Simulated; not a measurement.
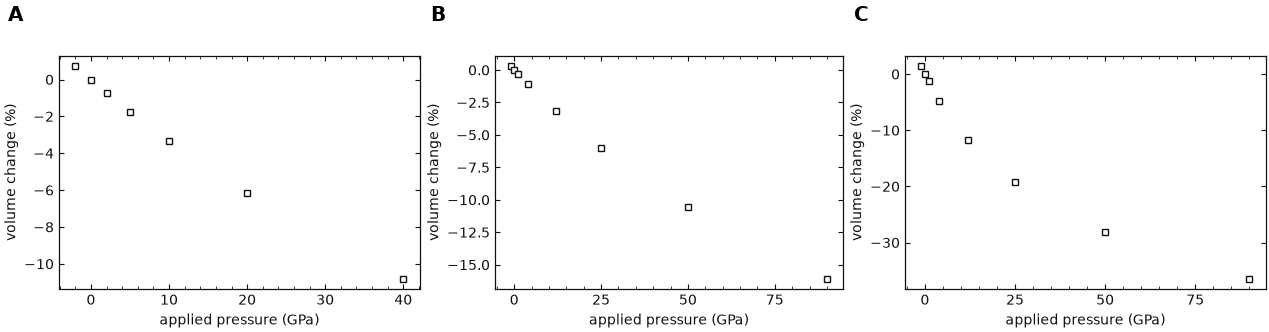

Each panel shows the volume change against applied pressure for one of these solids: Ge, Fd-3m (No. 227), 22.8 Å³/atom; HfN, P6_3/mmc (No. 194), 11.6 Å³/atom; TaN, Fm-3m (No. 225), 10.6 Å³/atom.

Method: volume, enthalpy and cell of a crystal along a series of hydrostatic pressures at zero temperature, keeping its symmetry; changes are against the given cell; the k mesh follows the cell and the gap; plane waves with PAW datasets, Γ-centred k mesh; energies extrapolated to zero smearing. Level: r2SCAN, no spin polarisation.

### Which panel belongs to which solid?

A is HfN (volume change from −10.80 % to 0.72 %); B is TaN (volume change from −16.07 % to 0.29 %); C is Ge (volume change from −36.42 % to 1.40 %).

For Ge, limits of the calculation: a crossing between the sampled k points may be missed; far from the equilibrium volume; narrow smearing for a metal.

For TaN, limits of the calculation: far from the equilibrium volume.

Timing: 23 timed runs behind this (inputs of 2 to 4 atoms) needed 5.1 s to 2.1 min of wall time each (median 9.1 s), on one thread of various AMD EPYC, Arm Neoverse and Intel Xeon processors. The hosts were shared with other jobs. The program was a development build.
